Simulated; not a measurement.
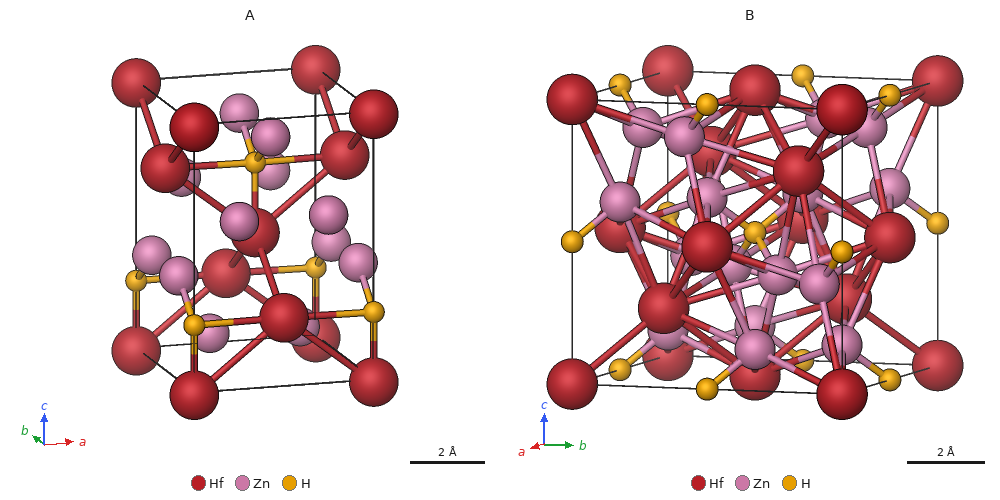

Two structures of Hf2Zn4H, each relaxed to rest (conventional cells in solid outline, small ones repeated, not to one scale). Method: DFT PBE, scalar-relativistic, plane waves, PAW, without spin polarisation.

> Give the type and space group of each.

A: 14 atoms a cell on a body-centred orthorhombic lattice, Imm2. B: 28 atoms a cell on a face-centred cubic lattice, F-43m.

> Compare their energies: which is lower?

A is lower, by 194 meV/atom at this level of theory (energies at zero smearing). Volumes: A 14.7, B 15.1 Å³/atom.

Run times: of two timed runs behind this (PBE cell relaxation), the shorter took 27 s of wall time and the longer 3.5 min, on 2 threads of Arm Neoverse V1. Shared hosts; development build.
